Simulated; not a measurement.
MoP: several calculations on one system

Part 1: Relaxation

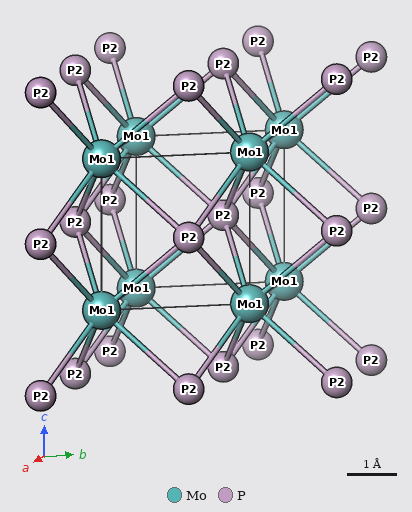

Starting structure of a crystal of MoP (set up in P-6m2). A ball-and-stick model of the cell of the calculation, seen slightly off an axis.

All numbers below come from an electronic-structure code, DFT PBEsol, scalar-relativistic, plane waves, PAW.

The input:
```yaml
crystal:
  lattice:
    - [3.2230000535, 0.0, 0.0]
    - [-1.6115000268, 2.7911999227, 0.0]
    - [0.0, 0.0, 3.191]
  atoms:
    - { symbol: Mo, position: [0.0, 0.0, 0.0] }
    - { symbol: P, position: [0.3333333333, 0.6666666667, 0.5] }
basis:
  ecutwfc: 420
kpoints:
  mp_grid: { grid: [18, 18, 14] }
hamiltonian:
  xc: pbesol
scf:
  occupations: { method: gaussian, width: 0.1 }
output:
  forces: true
  stress: true
  eigenvalues: true
  write_density: true
  write_potential: true
  elf: true
  volumetric_format: npy
relax:
  adjacent_minimum: "off"
  f_tol: 0.005
  max_steps: 80
  cell: { stress_tol: 0.05 }
```

Run as
```bash
dft run input.yaml --threads 2 --pin off --max-ram 5120MiB --backend cpu --events-out ev --progress --plain --runs-dir out
```

### Predict the outcome.

Over 3 accepted moves (4 points after the start) the energy falls by 5.3 meV per cell of the calculation. All forces vanish by symmetry, so only the cell relaxes. Pressure: −3.70 GPa at the start and −0.01 GPa at the end. At 1 point the geometry stayed and the basis and grid were re-selected for the new cell (energy shift of 0.1 meV per cell of the calculation at most each time). No atom moves by more than 0.005 Å relative to the cell. The drawn cell changes as follows: a = b 3.223 → 3.206 Å (−0.5 %), c 3.191 → 3.174 Å (−0.5 %); the volume changes by −1.6 %. Near-neighbour distances that change, for instance: Mo1–P2 2.451 → 2.438 Å. The space group stays P-6m2 (No. 187).

Part 2: Relaxation

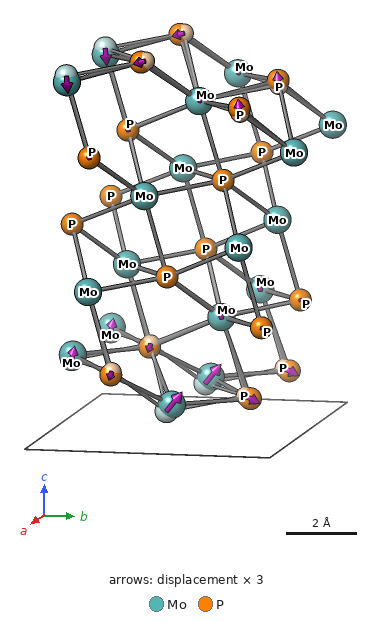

This is a relaxation of a slab of composition MoP (cut from the P-6m2 phase). The starting structure is drawn faded, the final one solid; purple arrows show the displacements, magnified 3 times.

The picture is a ball-and-stick view of the 2 × 1 repeat of the cell, outlined in the plane, without the vacuum (origin shifted), seen slightly off an axis.

Case: (2 0 1) slab, atoms relaxed. The slab is the (2 0 1) face of MoP.

Method: DFT PBEsol, scalar-relativistic, plane waves, PAW. Settings: plane-wave cutoff 420 eV; k-point mesh 11 × 5 × 1; occupations gaussian; smearing width 0.1 eV; no spin polarisation; dipole correction; atoms relaxed in a fixed cell; force threshold 0.02 eV/Å; at most 60 steps.

Atoms of which element are displaced furthest, and by how much?

Answer. Molybdenum: up to 0.27 Å, against 0.17 Å for phosphorus.

What did the optimiser do to the structure, and how much energy did it gain?

Answer. The atom that moves furthest relative to the structure's centre is a Mo atom (0.27 Å at 38° to the normal (+c side)). By element the largest moves are Mo 0.27 Å, P 0.17 Å. The cell stays as it was. Some distances before and after: Mo–Mo 3.206 → 2.940 Å, Mo–Mo 3.206 → 3.065 Å, Mo–P 2.438 → 2.297 Å, Mo–Mo 3.174 → 3.077 Å. Among the angles between lasting bonds that change: P–Mo–P 135.4° → 150.1°, Mo–P–Mo 135.4° → 149.4°, Mo–P–Mo 82.2° → 73.1°. Over 5 geometry steps the energy falls by 0.796 eV per cell of the calculation. Largest force component: 2.2 eV/Å at the start, 0.0039 eV/Å at the end.

Part 3: A change

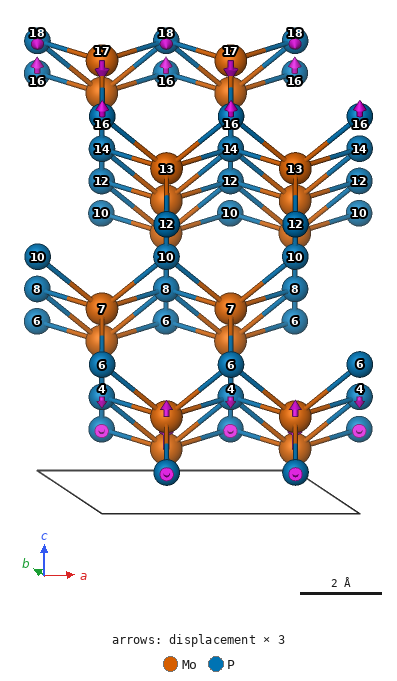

A (2 0 1) slab of MoP as cut from the relaxed bulk. The purple arrows show how the atoms are displaced, magnified 3 times. Style: ball-and-stick. Shown: the 2 × 1 repeat of the cell, outlined in the plane, without the vacuum, slightly off an axis.

The calculation used an electronic-structure code, DFT PBEsol, scalar-relativistic, plane waves, PAW. Settings: plane-wave cutoff 420 eV; occupations gaussian; smearing width 0.1 eV; no spin polarisation. The k-mesh is chosen for each cell (11×5×26, 11×5×1).

### Describe the change and its computed effect.

The atoms of the slab are relaxed at the bulk's in-plane cell. The surface energy (mean of the two faces) falls from 2.72 to 2.43 J/m². The top spacing, between the MoP and MoP planes, goes from 1.27 to 1.10 Å (−13.5 %), the bottom one (MoP to MoP) from 1.27 to 1.22 Å (−4.1 %). The top plane rumples by 0.35 Å. The lattice vectors keep their values. The atom that moves furthest relative to the structure's centre is a Mo atom (0.27 Å at 38° to the normal (+c side)). By element the largest moves are Mo 0.27 Å, P 0.17 Å. Among the bonded contacts that change: Mo–P 2.438 → 2.297 to 2.531 Å.

Wall time of the runs, where recorded: PBEsol single point (2 runs, 2 to 18 atoms), 5.2 to 53 s each; PBEsol relaxation (18 atoms), 3.9 min. They ran on 2 threads of AMD EPYC 9R45 (Zen 5). This isn't a like-for-like benchmark. The hosts were shared, and the program was a development build.
